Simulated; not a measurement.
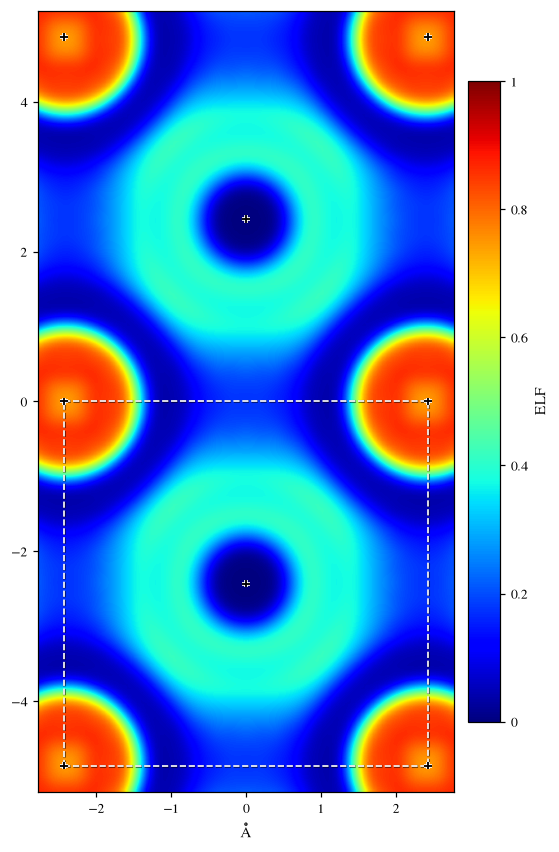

The electron localisation function on a plane through atoms (crosses mark nuclei in the plane).

The calculation used an electronic-structure code, DFT PBEsol, scalar-relativistic, plane waves, PAW.

Candidates:
A. HfH2, a = 3.46 Å, b = 3.46 Å, c = 4.24 Å, α = 90.00°, β = 90.00°, γ = 90.00°. Space group I4/mmm.
B. BiPd, a = 4.13 Å, b = 4.13 Å, c = 5.87 Å, α = 90.00°, β = 90.00°, γ = 120.00°. Space group P6₃/mmc; changed on purpose from its base cell (biaxial strain in the a-b plane, c and atoms relaxed: -3.0 %); computed pressure about 2 GPa in this cell.
C. CaPb3, a = 4.86 Å, b = 4.86 Å, c = 4.86 Å, α = 90.00°, β = 90.00°, γ = 90.00°. Space group Pm-3m.

> Which system is this?

Candidate C: CaPb3 on the (010) plane of the conventional cell, which holds Ca and Pb. Ca–Pb (3.44 Å): the ELF is about 0.25 at the midpoint and 0.05 at its lowest between the atoms: no shared electron pair shows on this line.

Wall time of the runs: PBEsol single point (4 atoms), 56 s; PBEsol cell relaxation (2 runs, 3 to 4 atoms), 67 s to 2.1 min each. They ran on one thread of Arm Neoverse V1. The times give a sense of scale, and aren't a controlled comparison. The hosts were shared with other jobs. The program was a development build.
